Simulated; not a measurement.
Run report: MoS₂, geometry relaxation (part 2 of 2)

MoS₂ (P6₃/mmc, 6 atoms in the cell); DFT PBE+D3(BJ), scalar-relativistic, plane waves, PAW, no spin polarisation; cutoff 420 eV, 12×12×4 k-mesh, Gaussian smearing of 0.02 eV. The structure derives from an entry of the Crystallography Open Database.

Geometry of the input (Å; fractional positions):
```
3.1915  0.0000  0.0000
-1.5957  2.7639  0.0000
0.0000  0.0000  12.4777
Mo 0.3333  0.6667  0.2500
Mo 0.6667  0.3333  0.7500
S  0.3333  0.6667  0.6234
S  0.6667  0.3333  0.1234
S  0.3333  0.6667  0.8766
S  0.6667  0.3333  0.3766
```

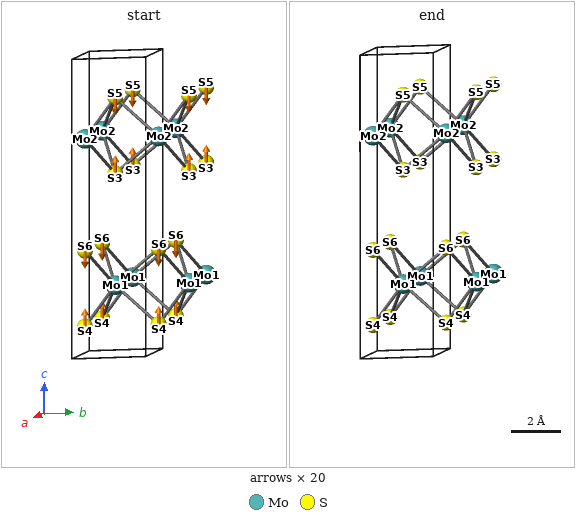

**Figure 1.** Before (left) and after (right) the relaxation, at one scale (ball-and-stick view of the cell of the calculation, repeated 2 × 2 × 1, seen slightly off an axis). The orange arrows give the displacements (without the part carried along by the change of the cell), magnified 20 times. The energy falls by 5.3 meV per atom in 3 geometry steps. The largest force component goes from 0.44 to 0.0051 eV/Å. The pressure goes from −5.13 to −1.93 GPa. The largest moves relative to the cell, 0.038 Å, are those of S3, S4, S5 and S6. Mo stays in place. The drawn cell changes at constant volume: a = b 3.191 → 3.170 Å (−0.7 %), c 12.478 → 12.650 Å (+1.4 %). Among the contacts that change: Mo1–S4 2.427 → 2.407 Å. The space group stays P6_3/mmc (No. 194). A last SCF at the same geometry on a re-selected plane-wave basis shifts the energy by next to nothing (0.0 meV per atom). (Atoms are counted from 1 in the order of the input.)

```
basis re-selected at this cell: Δ(F+E_penalty+E_count) = -1.977e-5 eV, ΔP = +0.001 GPa vs the last step (what re-selecting the basis moved, of the pressure what is left beyond the Pulay correction that the steps carried, after the strain that the cell walked since its last selection, with what the two solves' SCF thresholds leave and, on support functions, any second-order correction that the steps lacked; it is no measure of the basis error at this ecutwfc). This SCF's stress stands 9.16e-2 GPa from its target on what of the cell is left free (relax.cell.stress_tol is 1.00e-1 GPa) and its largest allowed force component is 5.06e-3 eV/Å (relax.f_tol is 1.00e-2 eV/Å): within both
SCF converged after 5 iterations
Free energy (F): -13528.055294 eV
Harris-Foulkes:  -13528.055294 eV  (|F-HF|=5.28e-11)
Internal energy: -13528.055294 eV  (E = F + TS)
E sigma→0 (E₀):  -13528.055294 eV
Fermi energy:    10.888603 eV
--- Per-component energies (eV) ---
  E_band       = -334.427268
  E_kinetic    = 1311.852669
  E_local      = -4155.669547  (includes V_loc(G=0)·N_el)
  E_nonlocal   = 398.323878
  E_hartree    = 1613.863751
  E_xc         = -756.995647
  E_vxc        = -809.990839  (∫ρ·V_xc dr)
  E_paw        = -8803.049543  (= ΣΔE_a)
  E_vpaw       = -306.671445  (= ΣTr[D̂ρ^β])
  E_aug_tail   = 0.000090  (compensation charges beyond the density's cutoff)
  E_ewald      = -3133.907393
  E_disp       = -2.473552  (pairwise vdW)
  E_smearing   = -0.000000  (= −TS)
  E_closure    = -0.000000  (closes the sum)
  Σ components = -13528.055294   (vs F -13528.055294, Δ=0.00e0)
--- Forces (eV/Å), atoms counted from 1 ---
  atom   1  Mo    -0.00000000    -0.00000000     0.00000000
  atom   2  Mo     0.00000000     0.00000000     0.00000000
  atom   3  S      0.00000000     0.00000000    -0.00505569
  atom   4  S      0.00000000    -0.00000000    -0.00505569
  atom   5  S     -0.00000000     0.00000000     0.00505569
  atom   6  S      0.00000000    -0.00000000     0.00505569
  max |Σ_I F_I| component: 9.25e-18 eV/Å
--- Stress (GPa, compression-positive) ---
       -1.972834       0.000000       0.000000
        0.000000      -1.972834       0.000000
        0.000000       0.000000      -1.835500
  P = ⅓ Tr σ = -1.9271 GPa (-19.271 kbar)
--- Band table (eV; the first three rows and the last of 57) ---
  k-point 0: bands = ["-51.0493", "-51.0493", "-25.1956", "-25.1956", "-24.9740", "-24.9740", "-24.9740", "-24.9740", "-4.4377", "-4.2455", "-3.1959", "-2.8751", "3.7231", "4.5483", "7.1246", "7.1945", "7.1945", "7.2033", "7.2033", "8.2981", "8.2981", "8.3290", "8.3290", "9.0711", "9.3570", "10.3770", "12.5779", "12.5779", "12.5976", "12.5976", "12.7710", "12.7710"]
  k-point 1: bands = ["-51.0493", "-51.0493", "-25.1956", "-25.1956", "-24.9740", "-24.9740", "-24.9740", "-24.9740", "-4.4141", "-4.2797", "-3.1437", "-2.9183", "3.8211", "4.3932", "7.1958", "7.1958", "7.2020", "7.2020", "7.3611", "8.3027", "8.3027", "8.3245", "8.3245", "8.5673", "9.7485", "10.3108", "12.5790", "12.5790", "12.5921", "12.5921", "12.7910", "12.7910"]
  k-point 2: bands = ["-51.0493", "-51.0493", "-25.1956", "-25.1956", "-24.9740", "-24.9740", "-24.9740", "-24.9740", "-4.3520", "-4.3520", "-3.0266", "-3.0266", "4.0812", "4.0812", "7.1988", "7.1988", "7.1988", "7.1988", "7.9156", "7.9156", "8.3136", "8.3136", "8.3136", "8.3136", "10.1046", "10.1046", "12.5836", "12.5836", "12.5836", "12.5836", "12.8347", "12.8347"]
  k-point 56: bands = ["-51.0047", "-51.0047", "-25.2656", "-25.2656", "-25.2212", "-25.2212", "-25.1072", "-25.1072", "-2.1603", "-2.1603", "-2.1029", "-2.1029", "4.3496", "4.3496", "5.1558", "5.1558", "5.7036", "5.7036", "6.1205", "6.1205", "6.9922", "6.9922", "7.6082", "7.6082", "9.7790", "9.7790", "11.5130", "11.5130", "12.7995", "12.7995", "13.3503", "13.3503"]
--- Relaxed structure (4 steps of the walk, 4 accepted, 1 SCFs on fresh bases) ---
  F+E_penalty+E_count = -13528.05529429 eV   max|allowed force component| = 5.056e-3 eV/Å   (the final SCF, on the basis selected at the relaxed cell)
  cell:  # Å, volume = 110.0651 Å³
    - [3.1696161421477846, -2.8669613870945765e-11, 0.0]
    - [-1.5848080710490633, 2.7449680993595447, 0.0]
    - [0.0, 0.0, 12.650440004832182]
  atoms:
    - { symbol: Mo, position: [0.33333333333333326, 0.6666666666666666, 0.25] }
    - { symbol: Mo, position: [0.6666666666666665, 0.33333333333333337, 0.7500000000000001] }
    - { symbol: S, position: [0.33333333333333326, 0.6666666666666666, 0.6263936260023419] }
    - { symbol: S, position: [0.6666666666666665, 0.33333333333333337, 0.12639362600234189] }
    - { symbol: S, position: [0.33333333333333326, 0.6666666666666666, 0.8736063739976582] }
    - { symbol: S, position: [0.6666666666666665, 0.33333333333333337, 0.37360637399765817] }
```

Trajectory as extended XYZ (Å, eV, eV/Å), 5 frames, from step=1 to step=5
```
6
Lattice="3.1915 0.0000 0.0000 -1.5957 2.7639 0.0000 0.0000 0.0000 12.4777" Properties=species:S:1:pos:R:3:forces:R:3 step=1 energy=-13528.02342 pressure_GPa=-5.13
Mo    0.0000    1.8426    3.1194    0.0000   0.0000   0.0000
Mo    1.5957    0.9213    9.3583    0.0000   0.0000   0.0000
S     0.0000    1.8426    7.7786    0.0000   0.0000   0.4406
S     1.5957    0.9213    1.5397    0.0000   0.0000   0.4406
S     0.0000    1.8426   10.9379    0.0000   0.0000  -0.4406
S     1.5957    0.9213    4.6991    0.0000   0.0000  -0.4406
6
Lattice="3.1628 0.0000 0.0000 -1.5814 2.7390 0.0000 0.0000 0.0000 12.7054" Properties=species:S:1:pos:R:3:forces:R:3 step=2 energy=-13528.05170 pressure_GPa=-0.78
Mo    0.0000    1.8260    3.1763    0.0000   0.0000   0.0000
Mo    1.5814    0.9130    9.5290    0.0000   0.0000   0.0000
S     0.0000    1.8260    7.9713    0.0000   0.0000  -0.1687
S     1.5814    0.9130    1.6186    0.0000   0.0000  -0.1687
S     0.0000    1.8260   11.0867    0.0000   0.0000   0.1687
S     1.5814    0.9130    4.7341    0.0000   0.0000   0.1687
6
Lattice="3.1673 0.0000 0.0000 -1.5836 2.7429 0.0000 0.0000 0.0000 12.6692" Properties=species:S:1:pos:R:3:forces:R:3 step=3 energy=-13528.05522 pressure_GPa=-1.95
Mo    0.0000    1.8286    3.1673    0.0000   0.0000   0.0000
Mo    1.5836    0.9143    9.5019    0.0000   0.0000   0.0000
S     0.0000    1.8286    7.9359    0.0000   0.0000   0.0224
S     1.5836    0.9143    1.6013    0.0000   0.0000   0.0224
S     0.0000    1.8286   11.0679    0.0000   0.0000  -0.0224
S     1.5836    0.9143    4.7333    0.0000   0.0000  -0.0224
6
Lattice="3.1696 0.0000 0.0000 -1.5848 2.7450 0.0000 0.0000 0.0000 12.6504" Properties=species:S:1:pos:R:3:forces:R:3 step=4 energy=-13528.05528 pressure_GPa=-1.93
Mo    0.0000    1.8300    3.1626    0.0000   0.0000   0.0000
Mo    1.5848    0.9150    9.4878    0.0000   0.0000   0.0000
S     0.0000    1.8300    7.9242    0.0000   0.0000  -0.0050
S     1.5848    0.9150    1.5989    0.0000   0.0000  -0.0050
S     0.0000    1.8300   11.0515    0.0000   0.0000   0.0050
S     1.5848    0.9150    4.7263    0.0000   0.0000   0.0050
6
Lattice="3.1696 0.0000 0.0000 -1.5848 2.7450 0.0000 0.0000 0.0000 12.6504" Properties=species:S:1:pos:R:3:forces:R:3 step=5 energy=-13528.05529 pressure_GPa=-1.93
Mo    0.0000    1.8300    3.1626    0.0000   0.0000   0.0000
Mo    1.5848    0.9150    9.4878    0.0000   0.0000   0.0000
S     0.0000    1.8300    7.9242    0.0000   0.0000  -0.0051
S     1.5848    0.9150    1.5989    0.0000   0.0000  -0.0051
S     0.0000    1.8300   11.0515    0.0000   0.0000   0.0051
S     1.5848    0.9150    4.7263    0.0000   0.0000   0.0051
```

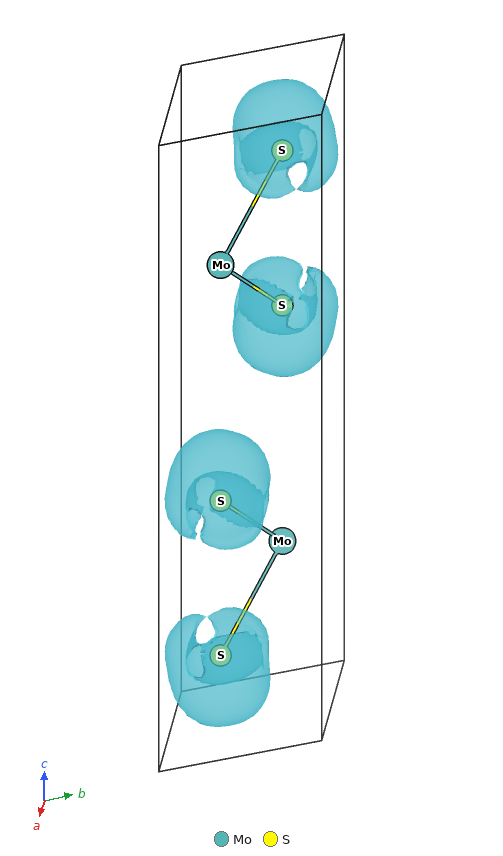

**Figure 2.** Isosurface of the ELF at 0.8 (cyan), seen at an oblique angle. Only the valence region is drawn (cores and ρ < 0.01 e/Å³ removed). Sticks mark near contacts. The outline is the cell set on symmetry axes. Profiles from the grid: Mo–S (2.41 Å): the ELF is about 0.45 at the midpoint. The plotted fields are those of the smooth pseudo-waves, so they aren't physical inside the PAW spheres.

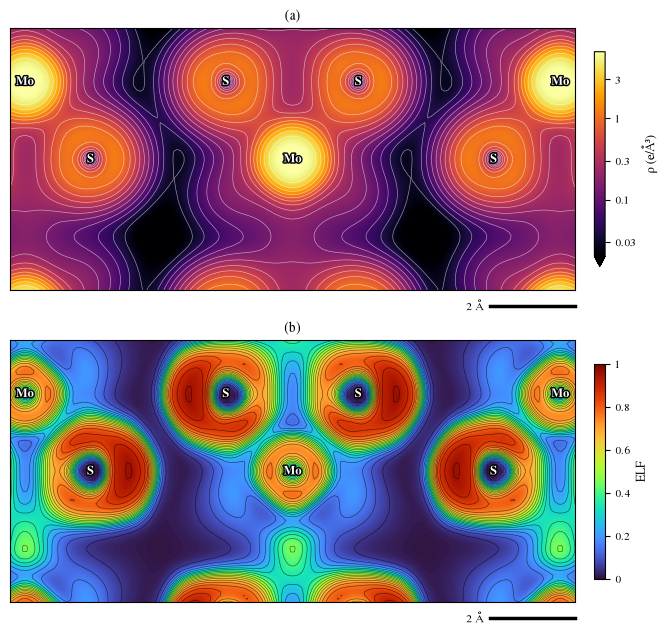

**Figure 3.** (a) valence electron density; (b) electron localisation function on the (110) plane of the conventional cell. The plane passes through Mo and S nuclei. Mo–S (2.41 Å): ρ is about 0.61 e/Å³ halfway; the ELF is about 0.45 at the midpoint. Away from the nuclei the density in this plane falls to 0.01 e/Å³ at its lowest. The strong features right at Mo lie inside the PAW spheres (semicore, d or f shells) and say nothing about bonding.

Key numbers

| quantity | value |
| --- | --- |
| outcome | converged |
| space group (tolerance 0.01 Å) | P6₃/mmc (194) |
| electrons treated | 52 |
| free energy | −13528.0553 eV |
| Fermi energy | 10.889 eV |
| gap on the k-point mesh | 1.02 eV |
| pressure | −1.93 GPa |
| final volume | 110.07 Å³ |
| largest force (length of the vector) at the end | 0.005 eV/Å |
| final cell | a = 3.170 Å, b = 3.170 Å, c = 12.650 Å, α = 90.00°, β = 90.00°, γ = 120.00° |
| hardware | 2 threads of Intel Xeon @ 2.50GHz (Skylake/Cascade Lake), 189 GiB of memory available, shared host |
| wall time | 86 s (CPU time 1.7 min) |
| peak memory | 0.52 GiB |
